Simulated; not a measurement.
Input file:

```
crystal:
  lattice:
    - [5.1501995545, 0.0, 0.0]
    - [-2.5750997773, 4.4602036488, 0.0]
    - [0.0, 0.0, 2.8884826334]
  atoms:
    - { symbol: Ta, position: [0.0, 0.0, 0.0] }
    - { symbol: Ta, position: [0.3333333333, 0.6666666667, 0.5] }
    - { symbol: Ta, position: [0.6666666667, 0.3333333333, 0.5] }
    - { symbol: "N", position: [0.5, 0.0, 0.0] }
    - { symbol: "N", position: [0.5, 0.5, 0.0] }
    - { symbol: "N", position: [0.0, 0.5, 0.0] }
kpoints:
  mp_grid: { grid: [5, 5, 8] }
scf:
  occupations: { method: fermi_dirac, width: 0.03 }
hamiltonian:
  xc: lda
  pseudopotentials: { kind: paw }
output:
  forces: true
  stress: true
  eigenvalues: true
  efg: { contact_densities: true }
  write_density: true
  write_potential: true
  elf: true
  volumetric_format: npy
```

Command:

```sh
dft run input.yaml --threads 2 --pin off --max-ram 8192MiB --backend cpu --events-out ev --progress --plain --runs-dir out
```

Below, planes, directions and counts refer to the conventional cell (a = 5.15 Å, b = 5.15 Å, c = 2.89 Å, α = 90.00°, β = 90.00°, γ = 120.00°).

Space group P6/mmm.

All numbers below come from DFT, LDA, PAW with the program's default frozen-core files, scalar-relativistic.

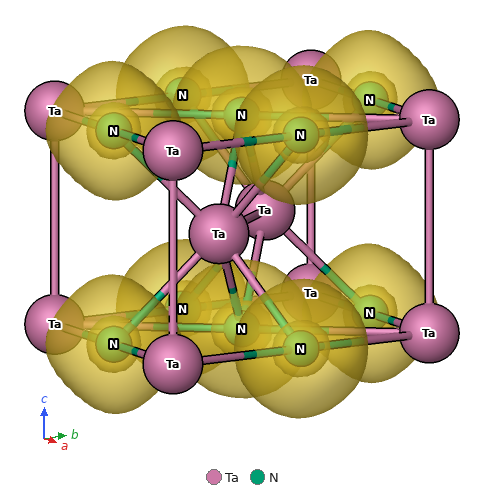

TaN. Isosurface of the electron localisation function at 0.6 (yellow), seen slightly off an axis. Core shells and regions of very low density are left out. Sticks mark near contacts.

In a PAW calculation such maps are meaningful between the atoms, not at the nuclei.

Question: Identify the bonds, lone pairs and shells in this picture.

Answer: The ELF exceeds this value in three regions wrapped around N (the valence shell of each), counted in one cell of 6 atoms. Any copies at cell faces, edges or corners count once.

Values along some short contacts:
Ta–N (2.07 Å): the ELF peaks at about 0.85 in the valence shell of N, 0.6 Å from its nucleus, and drops to about 0.25 between the two atoms; no shared electron pair shows on this line. Ta–Ta (2.89 Å): the ELF is about 0.15 at the midpoint; no shared electron pair shows on this line.

The run behind this (6 atoms in its input) took 2.2 s of wall time on 2 threads of Intel Xeon 6975P-C (Granite Rapids), with a peak memory of 0.49 GiB. The host was shared, and the program was a development build.
